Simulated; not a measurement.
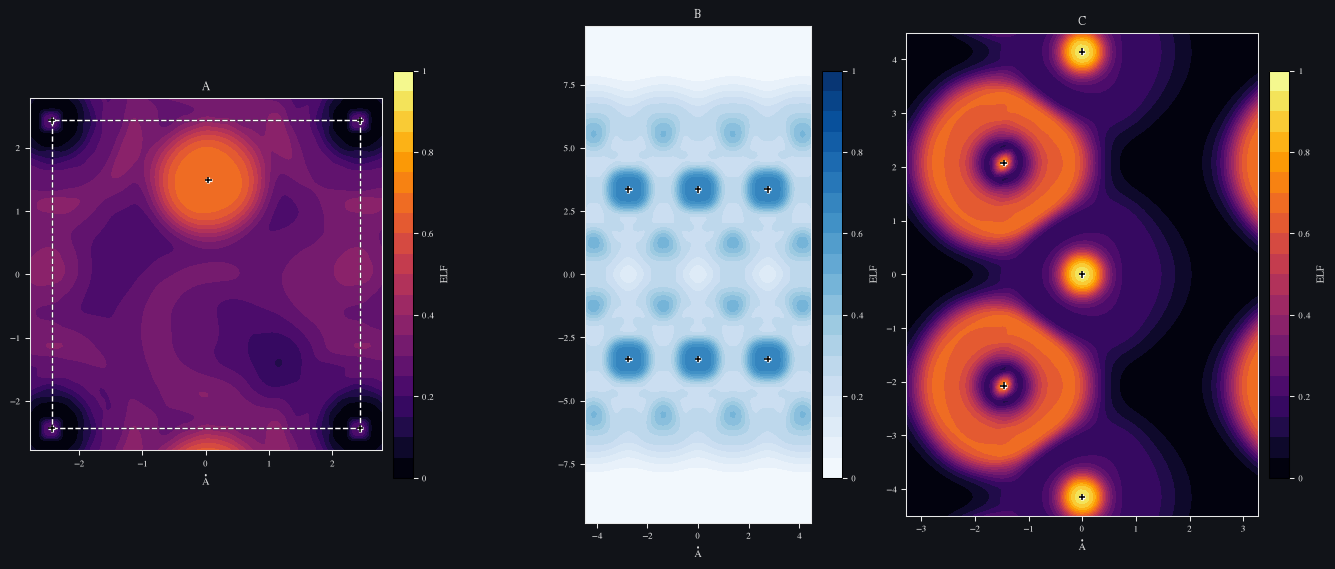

The ELF of 3 systems, each on a plane through atoms (crosses mark nuclei in the plane).

Level of theory: DFT LDA, scalar-relativistic, plane waves, PAW.

System 1: GaPt, the (100) plane of the conventional cell. Space group P2₁3; a cell that goes back to a database of computed crystals (as listed there, or changed since), not necessarily the ambient phase.

```xyz
8
Lattice="4.8642 0.0000 0.0000 0.0000 4.8642 0.0000 0.0000 0.0000 4.8642" Properties=species:S:1:pos:R:3 pbc="T T T"
Ga    0.4528    0.4528    0.4528
Ga    1.9793    4.4114    2.8849
Ga    4.4114    2.8849    1.9793
Ga    2.8849    1.9793    4.4114
Pt    1.9385    1.9385    1.9385
Pt    0.4936    2.9257    4.3706
Pt    2.9257    4.3706    0.4936
Pt    4.3706    0.4936    2.9257
```

System 2: Pt (slab), the (010) plane of the calculation cell, a cut from vacuum to vacuum. 

```xyz
6
Lattice="2.7532 0.0000 0.0000 -1.3766 2.3843 0.0000 0.0000 0.0000 26.2399" Properties=species:S:1:pos:R:3 pbc="T T T"
Pt    1.3766    0.7948    7.4973
Pt    0.0000    1.5896    9.7639
Pt    0.0000    0.0000   12.0029
Pt    1.3766    0.7948   14.2370
Pt    0.0000    1.5896   16.4760
Pt    0.0000    0.0000   18.7426
```

System 3: CuI, the (110) plane of the conventional cell. Space group F-43m; computed without spin polarisation.

```xyz
8
Lattice="5.8621 0.0000 0.0000 0.0000 0.0000 -5.8621 0.0000 5.8621 0.0000" Properties=species:S:1:pos:R:3 pbc="T T T"
Cu    1.4655    1.4655   -4.3966
Cu    4.3966    4.3966   -4.3966
Cu    4.3966    1.4655   -1.4655
Cu    1.4655    4.3966   -1.4655
I     2.9310    0.0000   -2.9310
I     0.0000    2.9310   -2.9310
I     0.0000    0.0000    0.0000
I     2.9310    2.9310    0.0000
```

Which map belongs to which system?

Panel A is system 1, GaPt: the plane holds Ga and Pt. Ga–Pt (2.57 Å): the ELF is about 0.35 at the midpoint. Panel B is system 2, Pt: the plane holds Pt. Pt–Pt (2.75 Å): the ELF is about 0.30 at the midpoint; no shared electron pair shows on this line. Panel C is system 3, CuI: the plane holds Cu and I. Cu–I (2.54 Å): the ELF is about 0.55 at the midpoint.

Wall-clock times: LDA cell relaxation (2 runs, 2 to 8 atoms), 4 s to 2.4 min each on 2 threads; LDA relaxation (6 atoms), 3.5 min on one thread. They ran on Arm Neoverse V1 or Arm Neoverse V2. Launch command of the longest: `dft run input.yaml --threads 1 --pin off --max-ram 2560MiB --backend cpu --events-out ev --progress --plain --runs-dir out`. The times give a sense of scale, and aren't a controlled comparison. The hosts were shared with other jobs. The program was a development build.
